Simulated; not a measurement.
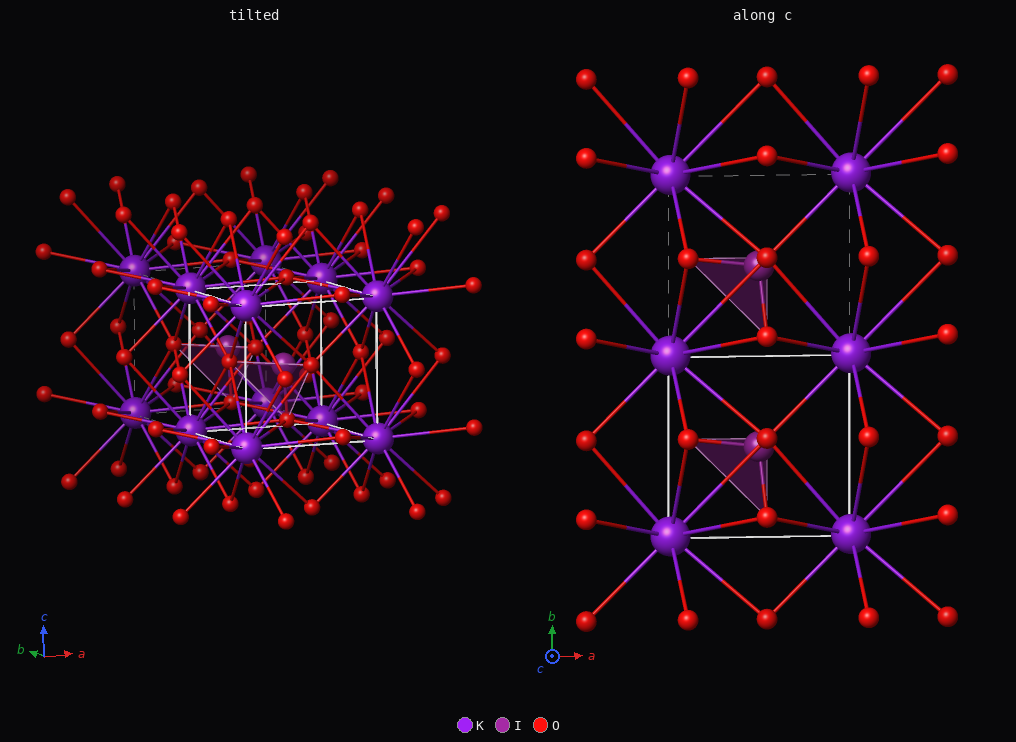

Polyhedral drawing of the structure, looking slightly off an axis and along the c axis. A 1×2×1 array of cells is drawn; the simulation cell has the solid edges. A few atoms beyond the faces are included.

Input used:
```yaml
crystal:
  lattice:
    - [3.0747050235, 1.775181773, 2.562158]
    - [-3.0747050235, 1.775181773, 2.562158]
    - [0.0, -3.550363546, 2.562158]
  atoms:
    - { symbol: K, position: [0.0093, 0.0093, 0.0093] }
    - { symbol: I, position: [0.5, 0.5, 0.5] }
    - { symbol: O, position: [0.5442, 0.1072, 0.5442] }
    - { symbol: O, position: [0.5442, 0.5442, 0.1072] }
    - { symbol: O, position: [0.1072, 0.5442, 0.5442] }
basis:
  ecutwfc: 420
kpoints:
  mp_grid: { grid: [6, 6, 6] }
hamiltonian:
  xc: pbe
scf:
  occupations: { method: gaussian, width: 0.05 }
output:
  forces: true
  stress: true
  eigenvalues: true
```

Results below were computed with DFT PBE, scalar-relativistic, plane waves, PAW; the settings were E_cut = 420 eV, a 6×6×6 mesh of k-points, Gaussian smearing of 0.05 eV, no spin polarisation.

Question: Classify it as metallic or gapped, with the value.

Answer: An insulator at this level, with a gap of 3.09 eV on the k-mesh (the true edges may lie between mesh points, so the gap can be somewhat smaller).

Question: State the hydrostatic pressure.

Answer: The computed pressure is 17.1 GPa (compressed: it would expand). The stress isn't hydrostatic: its largest component is 19.1 GPa in size.

The initial geometry was a structure as deposited in the Crystallography Open Database. The cell was then strained or its atoms displaced on purpose. A calculation with the program used it as input.

At this level of theory the cell isn't at rest (compressed, at 17 GPa and forces up to 6.1 eV/Å), so its distances can differ from those at equilibrium, the more so the softer the solid.

Cost: the PBE single point behind this (5 atoms in its input) needed 8 s (wall time) on one thread (processor not recorded). The program was a development build.
